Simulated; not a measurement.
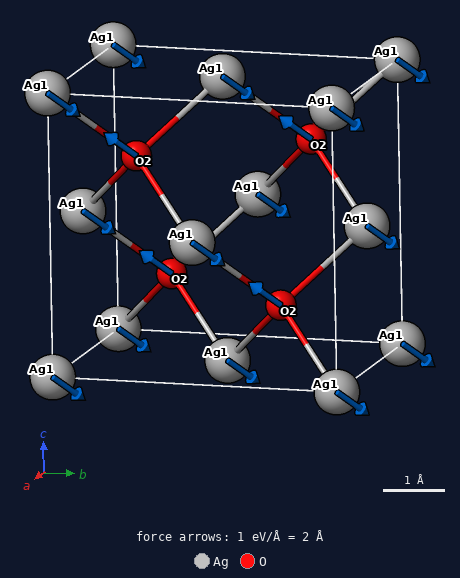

A changed version of a crystal of AgO (set up in F-43m), with the computed forces as blue arrows. Besides, the cell is strained by +3.0 % along [1 −1 1] and −1.5 % across it (volume −0.1 %). The picture is a ball-and-stick view of the conventional cell (4 times the calculation's cell), seen slightly off an axis. Lengths and directions refer to the drawn axes.

Theory: DFT, PBE, PAW with the program's default frozen-core files, scalar-relativistic. Set-up: plane-wave cutoff 420 eV; k-point mesh 9 × 9 × 9; occupations fermi dirac; smearing width 0.02 eV; no spin polarisation.

> Where do the forces point?

The atoms keep their fractional coordinates. No relaxation follows. Energy change: +9.7 meV per atom. Pressure: 17.9 GPa before, 18.3 GPa after. The principal stresses (compression positive) are 14.3 GPa along [1 −1 1] and 20.3 GPa across it. The largest forces, 0.41 eV/Å, act on Ag1 and O2; on Ag1 it points along [−1 1 −1]. Near-neighbour distances before and after: Ag–O 2.085 → 2.065 to 2.148 Å. The space group (tolerance 0.01 Å) goes from F-43m (No. 216) to R3m (No. 160).

Timing: of two timed runs behind this (inputs of 2 atoms), the shorter took 3.8 s of wall time and the longer 18 s, on one thread (processor not recorded). The program was a development build.
